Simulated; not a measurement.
SiC: single-point calculation

The run: single-point calculation of SiC (2 atoms in the cell). Method and program: DFT PBE, scalar-relativistic, plane waves, PAW, no spin polarisation.

The structure derives from an entry of the Crystallography Open Database. It belongs to a series of runs on one base structure; here: all C atoms moved -0.150 Å, as atom 2 along Cartesian [0 0 1]. Figures and captions count atoms from 1; the log counts them from 0 in places.

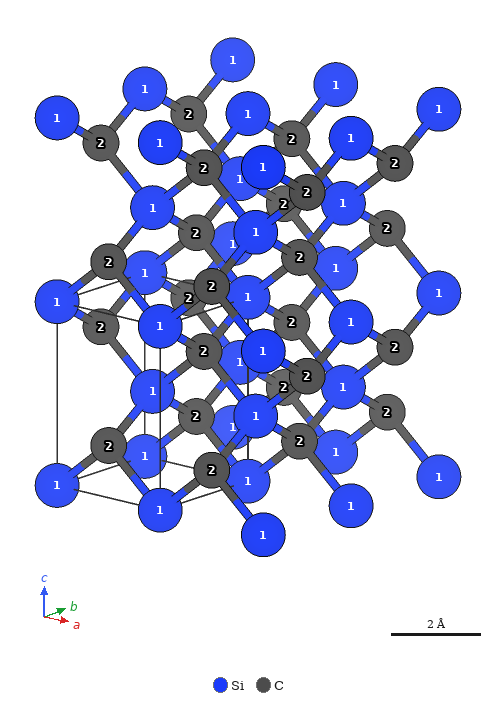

The structure as given in the input (ball-and-stick view of the cell 2 times as large as that of the calculation, set on its symmetry axes, repeated 2 × 2 × 2, seen at an oblique angle; atoms are numbered from 1 in the order of the input). Near neighbours in the crystal (not all of them lie inside the picture): Si has 4 C at 1.80 to 1.97 Å; C has 4 Si at 1.80 to 1.97 Å.

**Results in brief**

- outcome: converged
- space group (tolerance 0.01 Å): Imm2 (44)
- electrons treated: 8
- free energy: −886.9372 eV
- Fermi energy: 10.520 eV
- gap on the k-point mesh: 0.66 eV
- pressure: 7.53 GPa
- largest force (length of the vector): 2.843 eV/Å
- hardware: 1 thread of an Arm (aarch64) CPU, shared host
- wall time: 3.9 s
- peak memory: 0.33 GiB

The cell is under a pressure of 7.5 GPa at this level, so it is not at its volume of zero pressure.

**The input**
```yaml
crystal:
  lattice:
    - [0.0, 2.174, 2.174]
    - [2.174, 0.0, 2.174]
    - [2.174, 2.174, 0.0]
  atoms:
    - { symbol: Si, position: [0.0, 0.0, 0.0] }
    - { symbol: C, position: [0.7155013799, 0.7155013799, 0.7844986201] }
basis:
  ecutwfc: 420
kpoints:
  mp_grid: { grid: [12, 12, 12] }
hamiltonian:
  xc: pbe
scf:
  occupations: { method: gaussian, width: 0.05 }
output:
  forces: true
  stress: true
  eigenvalues: true
```

**Log**
```
Engine: dft, aarch64-unknown-linux-gnu
Pseudopotentials: kind: paw
Pseudopotential: Si, paw, valence charge 4, recommended cutoff 420 eV (normal), Si.paw
Pseudopotential: C, paw, valence charge 4, recommended cutoff 420 eV (normal), C.paw
Functional definition: PBE
  parameter kappa = 0.804
  parameter beta = 0.06672455060314922
  exchange = pbe_x(kappa = kappa, mu = beta*pi^2/3)
  correlation = pbe_c(beta = beta)
Crystal: 2 atoms, lattice volume = 20.550 Å³
Basis set: ecut = 420 eV, 411 PW (Γ), exchange–correlation on 48×48×48 points (8 copies of the dense FFT grid, shifted against one another)
Bands: 8, of which v1, the nominal top of the filled ones, is band 4 counted from 1 (3 counted from 0)
Symmetry: 4 space group operations
Space group: Imm2 (ITA 44), of the structure as read, at distance tolerance 2.7e-5 Å
k-points: 280 of 1728 (time reversal used)
Non-local potential: Si, projectors of the file, l = 0: 2, l = 1: 2, l = 2: 2
Non-local potential: C, projectors of the file, l = 0: 2, l = 1: 2, l = 2: 1
PAW form: soft (Blöchl's): semilocal exchange-correlation on the pseudo side does not see the compensation charge
PAW one-centre angular grid: Si, 110 points (default); XC on 64 Gauss nodes
PAW one-centre angular grid: C, 110 points (default); XC on 64 Gauss nodes
Initial density: superposition of atomic densities (neutral atoms: chi_scale 0, normalization atom), corrected by the library's trained network
Initial wavefunctions: pseudopotential atomic-orbital guess
Functional: x = pbe(κ = 0.804, μ = 0.2195149727645171), c = pbe(β = 0.06672455060314922)
SCF iter   1: F=—  HF=-886.937005 eV  |F-HF|=—  |Δ(HF+E_count)|=         —  Δρ=2.17e-3  dr2=8.12e-4  ethr=1.77e-3  ⟨swp⟩=5.6  Hψ=18458  notcnv=0
preconditioner: auto → none  [insulator: Δε(μ)=0.646 eV  Ē_g=14.063 eV  σ=0.050 eV  W_gap=1.00  n_scr=0 (ndim 8)  ℏωp=23.2 eV  f_vac=0.000  D(μ)=0.00/eV (n_scr^D=0)  ε∞_Penn≈3.7]
SCF iter   2: F=—  HF=-886.937097 eV  |F-HF|=—  |Δ(HF+E_count)|=   9.21e-5  Δρ=8.97e-4  dr2=8.95e-5  ethr=1.01e-5  ⟨swp⟩=2.2  Hψ=5258  notcnv=0
SCF iter   3: F=—  HF=-886.937127 eV  |F-HF|=—  |Δ(HF+E_count)|=   2.95e-5  Δρ=4.34e-4  dr2=1.10e-5  ethr=1.12e-6  ⟨swp⟩=2.4  Hψ=3331  notcnv=0
SCF iter   4: F=—  HF=-886.937159 eV  |F-HF|=—  |Δ(HF+E_count)|=   3.18e-5  Δρ=5.90e-5  dr2=3.76e-7  ethr=1.37e-7  ⟨swp⟩=2.3  Hψ=3267  notcnv=0
iter 5 did not close the SCF: its close was put off for the readings that it lacked (scf_convergence_deferred on its scf_iter line)
SCF iter   5: F=-886.937159 eV  HF=-886.937159 eV  |F-HF|=5.11e-9  |Δ(HF+E_count)|=   5.06e-7  Δρ=5.17e-6  dr2=2.45e-9  ethr=4.70e-9  ⟨swp⟩=2.1  Hψ=3314  notcnv=0
SCF iter   6: F=-886.937159 eV  HF=-886.937159 eV  |F-HF|=1.23e-10  |Δ(HF+E_count)|=   5.68e-9  Δρ=8.24e-7  dr2=7.59e-11  ethr=3.06e-11  ⟨swp⟩=1.3  Hψ=6766  notcnv=0
SCF 1 converged in 6 iterations: F = -886.937159 eV  dr2 = 7.59e-11
  greatest PAW one-centre occupation: 0.649 electrons in one spin orbital (limit 2), on the C atom at site 1 (counted from 0), in its partial waves of l = 0
```

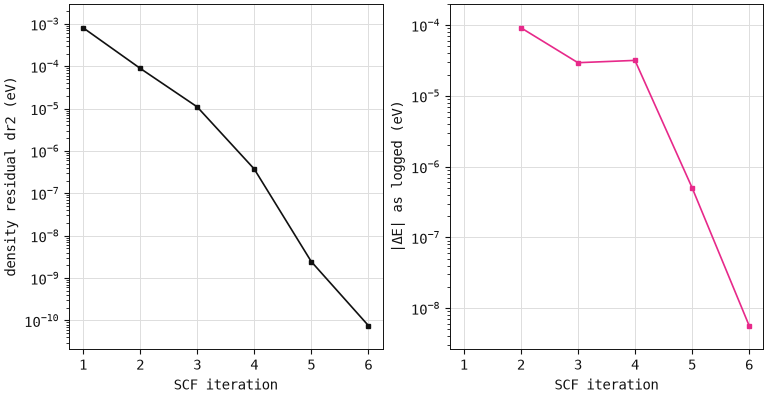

Convergence of the self-consistent field: density residual dr2 and size of the energy change against the SCF iteration. The residual falls at every step.

```
SCF converged after 6 iterations
Free energy (F): -886.937159 eV
Harris-Foulkes:  -886.937159 eV  (|F-HF|=1.23e-10)
Internal energy: -886.937159 eV  (E = F + TS)
E sigma→0 (E₀):  -886.937159 eV
Fermi energy:    10.520243 eV
--- Per-component energies (eV) ---
  E_band       = 29.150693
  E_kinetic    = 136.400152
  E_local      = -104.922304  (includes V_loc(G=0)·N_el)
  E_nonlocal   = 52.140781
  E_hartree    = 32.208931
  E_xc         = -105.691595
  E_vxc        = -109.604752  (∫ρ·V_xc dr)
  E_paw        = -612.155274  (= ΣΔE_a)
  E_vpaw       = -9.281064  (= ΣTr[D̂ρ^β])
  E_aug_tail   = 0.000014  (compensation charges beyond the density's cutoff)
  E_ewald      = -284.917863
  E_smearing   = -0.000000  (= −TS)
  E_closure    = 0.000000  (closes the sum)
  Σ components = -886.937159   (vs F -886.937159, Δ=0.00e0)
--- Forces (eV/Å), atoms counted from 1 ---
  atom   1  Si    -0.00000000     0.00000000    -2.84300502
  atom   2  C      0.00000000    -0.00000000     2.84301749
  max |Σ_I F_I| component: 1.25e-5 eV/Å
--- Stress (GPa, compression-positive) ---
        8.958477     -10.434184       0.000000
      -10.434184       8.958477       0.000000
        0.000000       0.000000       4.675707
  P = ⅓ Tr σ = 7.5309 GPa (75.309 kbar)
--- Band table (eV; the first three rows and the last of 280) ---
  k-point 0: bands = ["-5.9082", "8.7928", "9.6102", "10.1898", "15.7497", "16.7212", "16.9043", "17.2739"]
  k-point 1: bands = ["-5.7730", "8.7121", "9.0780", "9.8515", "16.0430", "16.7216", "17.1647", "17.4460"]
  k-point 2: bands = ["-5.3721", "7.4338", "8.5085", "9.5581", "15.8726", "17.0685", "17.7911", "17.9502"]
  k-point 279: bands = ["-0.9145", "1.8177", "5.9416", "6.6892", "10.8816", "13.9465", "23.6376", "23.6651"]
```

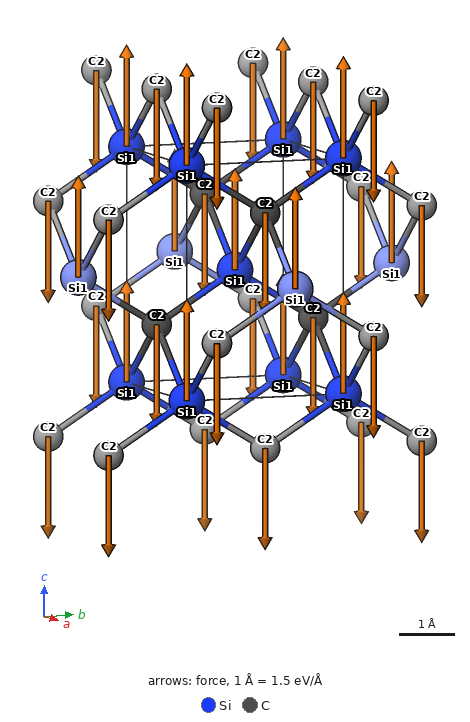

Forces on the atoms as orange arrows (ball-and-stick view of the cell 2 times as large as that of the calculation, set on its symmetry axes, seen slightly off an axis; neighbours outside the cell are drawn fainter; atoms are numbered from 1 in the order of the input). The largest act on C2 (2.84 eV/Å); Si1 (2.84 eV/Å). The geometry is not a stationary point of this energy.

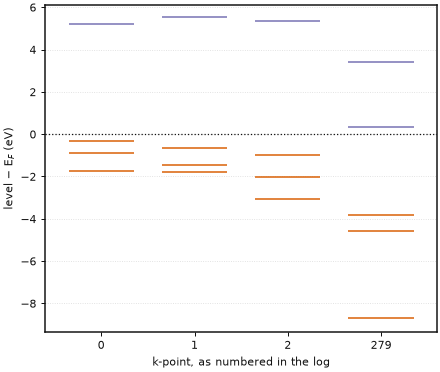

Kohn–Sham levels near the Fermi level (dotted) at the few k-points that the log prints; levels within 0.02 eV of each other stand side by side. Among these points the highest filled and lowest empty levels are 0.69 eV apart; the gap on the full mesh, 0.66 eV, has an edge at a point that isn't printed.
